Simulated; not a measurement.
TiS: single-point calculation

The run: single-point calculation of TiS (2 atoms in the cell). Method and program: DFT PBE, scalar-relativistic, plane waves, PAW, spin-polarised.

The structure derives from a Materials Project entry. Figures and captions count atoms from 1; the log counts them from 0 in places.

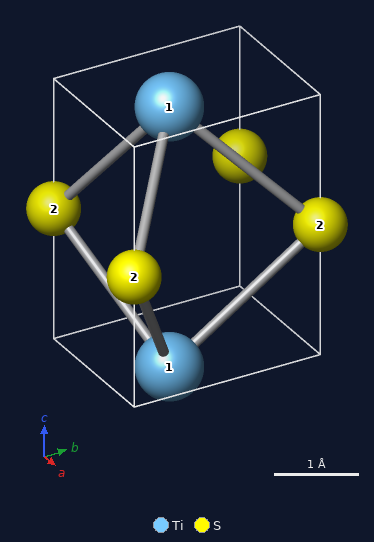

*The structure as given in the input (ball-and-stick view of the cell of the calculation, seen slightly off an axis; atoms are numbered from 1 in the order of the input).*

Near neighbours in the crystal (not all of them lie inside the picture): Ti has 6 S at 2.48 Å; S has 6 Ti at 2.48 Å.

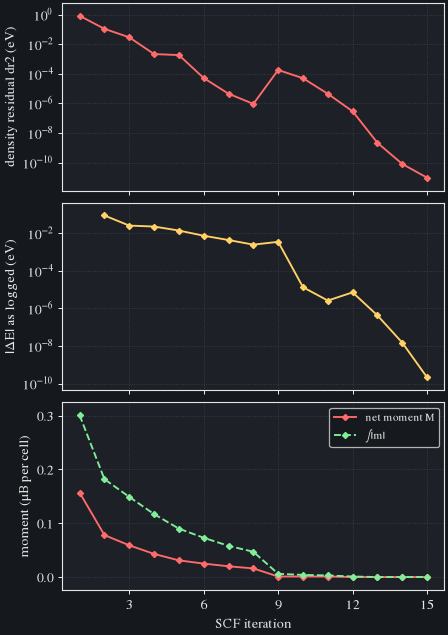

*Convergence of the self-consistent field: density residual dr2, size of the energy change and magnetic moment against the SCF iteration.*

The residual comes down, with one marked jump up, by a factor of about 200, at step 9. The net moment goes from 0.2 to 0.0 μB per cell, and ∫|m| falls to zero.

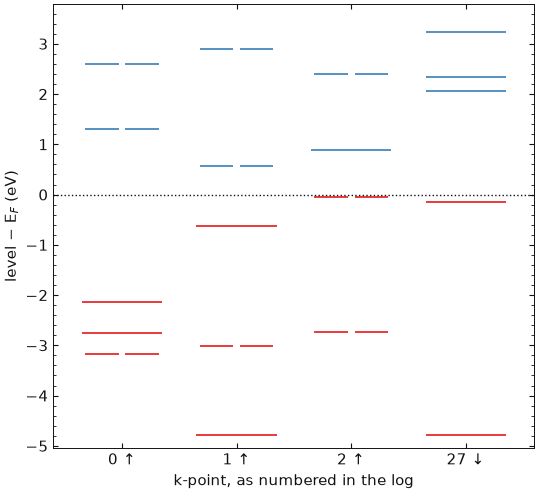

*Kohn–Sham levels near the Fermi level (dotted) at the few k-points that the log prints; levels within 0.02 eV of each other stand side by side.*

The system is metallic on the full mesh.

These pictures come from the run below.

## Input file
```yaml
crystal:
  lattice:
    - [3.2671707815, 0.0, 0.0]
    - [-1.6335853908, 2.8294528953, 0.0]
    - [0.0, 0.0, 3.21706211]
  atoms:
    - { symbol: Ti, position: [0.66666667, 0.33333333, 0.0], spin: 1.0 }
    - { symbol: S, position: [0.0, 0.0, 0.5] }
basis:
  ecutwfc: 420
kpoints:
  mp_grid: { grid: [6, 6, 6] }
hamiltonian:
  xc: pbe
scf:
  occupations: { method: gaussian, width: 0.1 }
  lower_state_search: "off"
output:
  forces: true
  stress: true
  eigenvalues: true
  populations: true
magnetization:
  spin_polarized: true
```

Command:
```bash
dft run input.yaml --threads 1 --pin off --max-ram 2560MiB --backend cpu --events-out ev --progress --plain --runs-dir out
```

## Log
```
Engine: dft, aarch64-unknown-linux-gnu
Pseudopotentials: kind: paw
Pseudopotential: Ti, paw, valence charge 12, recommended cutoff 420 eV (normal), Ti.paw
Pseudopotential: S, paw, valence charge 6, recommended cutoff 420 eV (normal), S.paw
Functional definition: PBE
  parameter kappa = 0.804
  parameter beta = 0.06672455060314922
  exchange = pbe_x(kappa = kappa, mu = beta*pi^2/3)
  correlation = pbe_c(beta = beta)
Crystal: 2 atoms, lattice volume = 29.740 Å³
Basis set: ecut = 420 eV, 611 PW (Γ), exchange–correlation on 48×48×48 points (8 copies of the dense FFT grid, shifted against one another)
Bands: 14, of which v1, the nominal top of the filled ones, is band 9 counted from 1 (8 counted from 0)
Symmetry: 12 space group operations
Space group: P-6m2 (ITA 187), of the structure as read, at distance tolerance 3.1e-5 Å
Magnetic group: BNS 187.209 (UNI 1439), of the structure as read, at distance tolerance 3.1e-5 Å
k-points: 28 of 216 (time reversal used)
Non-local potential: Ti, projectors of the file, l = 0: 3, l = 1: 2, l = 2: 3, l = 3: 1
Non-local potential: S, projectors of the file, l = 0: 2, l = 1: 2, l = 2: 2
PAW form: soft (Blöchl's): semilocal exchange-correlation on the pseudo side does not see the compensation charge
PAW one-centre angular grid: Ti, 590 points (default); XC on 64 Gauss nodes
PAW one-centre angular grid: S, 110 points (default); XC on 64 Gauss nodes
Initial density: superposition of atomic densities (chi_scale 0.1, normalization cell, long waves kept (reshape's long-wave potential 0.00 eV rms))
Starting moments: Σ|m| = 1 μB on 1 of 2 sites
Initial wavefunctions: pseudopotential atomic-orbital guess
Functional: x = pbe(κ = 0.804, μ = 0.2195149727645171), c = pbe(β = 0.06672455060314922)
SCF iter   1: F=—  HF=-3404.725053 eV  |F-HF|=—  |Δ(HF+E_count)|=         —  Δρ=5.56e-2 (↑3.31e-2 ↓5.56e-2)  dr2=8.43e-1  dr2_m=4.35e-1  M=0.157 μB ∫|m|=0.301 μB  β_m=0.30  ethr=3.10e-3  ⟨swp⟩=5.0  Hψ=4116  notcnv=0
preconditioner: auto → none  [insulator: Δε(μ)=0.176 eV  Ē_g=8.457 eV  σ=0.100 eV  W_gap=0.64  n_scr=8 (ndim 8)  ℏωp=21.5 eV  f_vac=0.000  D(μ)=0.68/eV (n_scr^D=2)  ε∞_Penn≈7.5]
SCF iter   2: F=—  HF=-3404.634820 eV  |F-HF|=—  |Δ(HF+E_count)|=   9.02e-2  Δρ=4.04e-2 (↑4.04e-2 ↓2.80e-2)  dr2=1.11e-1  dr2_m=2.93e-1  M=0.078 μB ∫|m|=0.182 μB  β_m=0.30  ethr=3.10e-3  ⟨swp⟩=2.0  Hψ=1472  notcnv=0  defer=44
SCF iter   3: F=—  HF=-3404.660899 eV  |F-HF|=—  |Δ(HF+E_count)|=   2.61e-2  Δρ=2.62e-2 (↑2.62e-2 ↓2.42e-2)  dr2=2.96e-2  dr2_m=1.62e-1  M=0.059 μB ∫|m|=0.149 μB  β_m=0.30  ethr=6.17e-4  ⟨swp⟩=2.5  Hψ=1234  notcnv=0  defer=44
SCF iter   4: F=—  HF=-3404.684116 eV  |F-HF|=—  |Δ(HF+E_count)|=   2.32e-2  Δρ=1.94e-2 (↑1.73e-2 ↓1.94e-2)  dr2=2.18e-3  dr2_m=9.08e-2  M=0.043 μB ∫|m|=0.117 μB  β_m=0.30  ethr=1.65e-4  ⟨swp⟩=2.4  Hψ=1407  notcnv=0  defer=43
SCF iter   5: F=—  HF=-3404.698273 eV  |F-HF|=—  |Δ(HF+E_count)|=   1.42e-2  Δρ=1.48e-2 (↑1.48e-2 ↓1.28e-2)  dr2=1.87e-3  dr2_m=5.20e-2  M=0.031 μB ∫|m|=0.090 μB  β_m=0.30  ethr=1.21e-5  ⟨swp⟩=2.1  Hψ=1437  notcnv=0  defer=43
SCF iter   6: F=—  HF=-3404.705795 eV  |F-HF|=—  |Δ(HF+E_count)|=   7.52e-3  Δρ=1.04e-2 (↑1.04e-2 ↓1.02e-2)  dr2=5.26e-5  dr2_m=2.90e-2  M=0.025 μB ∫|m|=0.073 μB  β_m=0.30  ethr=1.04e-5  ⟨swp⟩=1.6  Hψ=988  notcnv=0  defer=43
SCF iter   7: F=—  HF=-3404.710238 eV  |F-HF|=—  |Δ(HF+E_count)|=   4.44e-3  Δρ=7.80e-3 (↑7.69e-3 ↓7.80e-3)  dr2=4.54e-6  dr2_m=1.64e-2  M=0.020 μB ∫|m|=0.058 μB  β_m=0.30  ethr=2.92e-7  ⟨swp⟩=2.4  Hψ=1349  notcnv=0  defer=43
Mixer restart at iter 7: flushing history
spin-set hold released at iteration 7 (site moments contracting): the magnetisation degrees of freedom join the quasi-Newton model from the next iteration; the mixer history was flushed
SCF iter   8: F=—  HF=-3404.712759 eV  |F-HF|=—  |Δ(HF+E_count)|=   2.52e-3  Δρ=5.85e-3 (↑5.85e-3 ↓5.84e-3)  dr2=9.40e-7  dr2_m=9.32e-3  M=0.016 μB ∫|m|=0.047 μB  β_m=0.65  ethr=2.52e-8  ⟨swp⟩=2.9  Hψ=1350  notcnv=0  defer=43
SCF iter   9: F=—  HF=-3404.716315 eV  |F-HF|=—  |Δ(HF+E_count)|=   3.56e-3  Δρ=6.05e-4 (↑2.06e-4 ↓6.05e-4)  dr2=1.83e-4  dr2_m=2.53e-5  M=0.001 μB ∫|m|=0.006 μB  β_m=0.56  ethr=5.22e-9  ⟨swp⟩=3.8  Hψ=1867  notcnv=0  defer=43
SCF iter  10: F=—  HF=-3404.716301 eV  |F-HF|=—  |Δ(HF+E_count)|=   1.36e-5  Δρ=3.61e-4 (↑3.61e-4 ↓1.51e-4)  dr2=5.09e-5  dr2_m=1.26e-5  M=0.001 μB ∫|m|=0.004 μB  β_m=0.51  ethr=5.22e-9  ⟨swp⟩=3.9  Hψ=1899  notcnv=0  defer=43
SCF iter  11: F=—  HF=-3404.716304 eV  |F-HF|=—  |Δ(HF+E_count)|=   2.65e-6  Δρ=1.73e-4 (↑1.73e-4 ↓1.04e-4)  dr2=4.51e-6  dr2_m=4.83e-6  M=0.001 μB ∫|m|=0.003 μB  β_m=0.75  ethr=5.22e-9  ⟨swp⟩=2.5  Hψ=1319  notcnv=0  defer=43
SCF iter  12: F=—  HF=-3404.716311 eV  |F-HF|=—  |Δ(HF+E_count)|=   7.22e-6  Δρ=4.35e-5 (↑4.35e-5 ↓2.22e-5)  dr2=2.94e-7  dr2_m=2.82e-7  M=0.000 μB ∫|m|=0.001 μB  β_m=0.71  ethr=5.22e-9  ⟨swp⟩=2.1  Hψ=1254  notcnv=0  defer=43
iter 13 did not close the SCF: its close was put off for a magnetic moment that had not settled (scf_convergence_deferred on its scf_iter line)
SCF iter  13: F=-3404.716312 eV  HF=-3404.716312 eV  |F-HF|=8.90e-9  |Δ(HF+E_count)|=   4.27e-7  Δρ=5.80e-6 (↑5.80e-6 ↓4.76e-6)  dr2=2.19e-9  dr2_m=7.24e-9  M=0.000 μB ∫|m|=0.000 μB  β_m=0.80  ethr=5.56e-10  ⟨swp⟩=7.8  Hψ=3404  notcnv=0
iter 14 did not close the SCF: its close was put off for a magnetic moment that had not settled (scf_convergence_deferred on its scf_iter line)
SCF iter  14: F=-3404.716312 eV  HF=-3404.716312 eV  |F-HF|=1.24e-10  |Δ(HF+E_count)|=   1.51e-8  Δρ=7.02e-7 (↑7.02e-7 ↓5.93e-7)  dr2=8.15e-11  dr2_m=9.62e-11  M=0.000 μB ∫|m|=0.000 μB  β_m=0.81  ethr=1.21e-11  ⟨swp⟩=1.0  Hψ=2259  notcnv=0
SCF iter  15: F=-3404.716312 eV  HF=-3404.716312 eV  |F-HF|=1.36e-12  |Δ(HF+E_count)|=  2.14e-10  Δρ=1.65e-7 (↑1.43e-7 ↓1.65e-7)  dr2=9.62e-12  dr2_m=3.89e-12  M=0.000 μB ∫|m|=0.000 μB  ethr=1.00e-12  ⟨swp⟩=1.0  Hψ=2207  notcnv=0
WARN: the starting moments were not kept: the SCF closed with an absolute magnetisation of 1.8e-6 μB, where they sum to 1 μB in size (1 site). That is at most 0.1 of that sum. Measured as dr2_m measures the in/out step, that magnetisation stands 5.9e-13 eV from none, at or under the dr2_threshold of 1.0e-7 eV: it is no larger than a step whose dr2_m would equal this threshold. The system may hold no moment; this SCF shows only that its start led to no more than that. To try another start: raise the starting moments (crystal.atoms[].spin, magnetization.per_species, magnetization.initial_magnetization, or on a non-collinear deck that types none of these the spinor_matrix: blocks that start its atoms; where the total moment is fixed, keep their sum and leave initial_magnetization as it is; typed ones take the place of any that the run laid by itself, positive ones on a crystal's lanthanoids without a Hubbard term where scf.initial_density.shell_occupations: [] is typed) or, if the notice of its spin-set hold's release reads "site moments contracting" or "site moments show no strong build", lengthen the hold (scf.mixing.spin_hold: { on: { confirm: 4 } }). Each may lead to a state that holds a moment. A second SCF, from the converged charge density, with the starting moments and any scf.initial_density.shell_occupations laid on it anew, would have followed, and was not run: the deck does not ask for one (magnetization.retry_lost_moments is false, the default). To let it run, set magnetization.retry_lost_moments: true and run the deck again, where that key's refused combinations let it; where memory then withholds it, that run's warning says so.
SCF 1 converged in 15 iterations: F = -3404.716312 eV  dr2 = 9.62e-12
  greatest PAW one-centre occupation: 0.999 electrons in one spin orbital (limit 2), on the Ti atom at site 0 (counted from 0), in its partial waves of l = 0
SCF converged after 15 iterations
Magnetization: 0.0000 μB (9.0000 up, 9.0000 down)
Absolute magnetization: 0.0000 μB (∫|ρ↑−ρ↓|, with the PAW one-centre terms)
Spin contamination: 0.0000 ħ² per cell (⟨S²⟩ above its minimum at these occupations)
Per-site moments (μB) at R_I (Å): [(-2.937386694281305e-7, 1.0225930016562848), (-2.3388989724998632e-7, 1.0225930016562848)]
Free energy (F): -3404.716312 eV
Harris-Foulkes:  -3404.716312 eV  (|F-HF|=1.36e-12)
Internal energy: -3404.714579 eV  (E = F + TS)
E sigma→0 (E₀):  -3404.715446 eV
Entropy (-TS):   -0.001732 eV (-0.866 meV/atom)
Fermi energy:    13.586680 eV
--- Per-component energies (eV) ---
  E_band       = -130.753350
  E_kinetic    = 383.641398
  E_local      = -928.896664  (includes V_loc(G=0)·N_el)
  E_nonlocal   = 35.976659
  E_hartree    = 383.581422
  E_xc         = -196.934828
  E_vxc        = -212.699034  (∫ρ·V_xc dr)
  E_paw        = -1648.059466  (= ΣΔE_a)
  E_vpaw       = -175.938741  (= ΣTr[D̂ρ^β])
  E_aug_tail   = 0.000120  (compensation charges beyond the density's cutoff)
  E_ewald      = -1434.023219
  E_smearing   = -0.001732  (= −TS)
  E_closure    = -0.000000  (closes the sum)
  Σ components = -3404.716312   (vs F -3404.716312, Δ=0.00e0)
--- Forces (eV/Å), atoms counted from 1 ---
  atom   1  Ti    -0.00000000     0.00000000    -0.00000000
  atom   2  S      0.00000000     0.00000000    -0.00000000
  max |Σ_I F_I| component: 1.85e-17 eV/Å
--- Stress (GPa, compression-positive) ---
        0.161920       0.000000      -0.000000
        0.000000       0.161920       0.000000
       -0.000000       0.000000       0.105465
  P = ⅓ Tr σ = 0.1431 GPa (1.431 kbar)
--- Band table (eV; the first three rows and the last of 56) ---
  k-point 0 ↑: bands = ["-43.6541", "-19.9744", "-19.8043", "-19.8043", "-2.1797", "10.4234", "10.4234", "10.8371", "11.4502", "14.8837", "14.8837", "16.1889", "16.1889", "17.4266"]
  k-point 1 ↑: bands = ["-43.6505", "-20.0221", "-19.8002", "-19.8002", "-1.8867", "8.7940", "10.5717", "10.5717", "12.9680", "14.1607", "14.1607", "16.4871", "16.4871", "18.0889"]
  k-point 2 ↑: bands = ["-43.6433", "-20.1161", "-19.7919", "-19.7919", "-1.1929", "6.6303", "10.8546", "10.8546", "13.5465", "13.5465", "14.4721", "15.9853", "15.9853", "19.2113"]
  k-point 27 ↓: bands = ["-43.6166", "-20.1014", "-19.9276", "-19.9078", "0.1556", "7.1643", "7.4143", "8.8044", "13.4366", "15.6445", "15.9258", "16.8224", "17.7591", "17.7607"]
--- Löwdin populations: 2 sites ---
  site symbol       q [e]    m [muB]
     0     Ti     11.5788     0.0000
     1      S      6.2300    -0.0000
  spilling = 0.010622 (of n_electrons = 18.000000)
```

## File populations.tsv
```
# site	symbol	l	j	q_up	q_dn
# orbitals = lowdin
# n_electrons = 18.000000
# spilling = 0.010622
0	Ti	0_3S	-	0.972032	0.972032
0	Ti	0_4S	-	0.280970	0.280970
0	Ti	1_3P	-	2.997094	2.997094
0	Ti	2_3D	-	1.539297	1.539297
1	S	0_3S	-	0.826359	0.826360
1	S	1_3P	-	2.288652	2.288653
```

## Summary

```tsv
quantity	value
outcome	converged
space group (tolerance 0.01 Å)	P-6m2 (187)
electrons treated	18
free energy	−3404.7163 eV
Fermi energy	13.587 eV
gap on the k-point mesh	none (metallic)
net moment of the cell	0.00 μB
integrated absolute moment	0.00 μB
pressure	0.14 GPa
largest force (length of the vector)	under 0.001 eV/Å
hardware	1 thread of Arm Neoverse V1, 24 GiB of memory available, shared host
wall time	4.9 s
peak memory	0.29 GiB
```

Warnings of the run: starting moments were lost or changed.
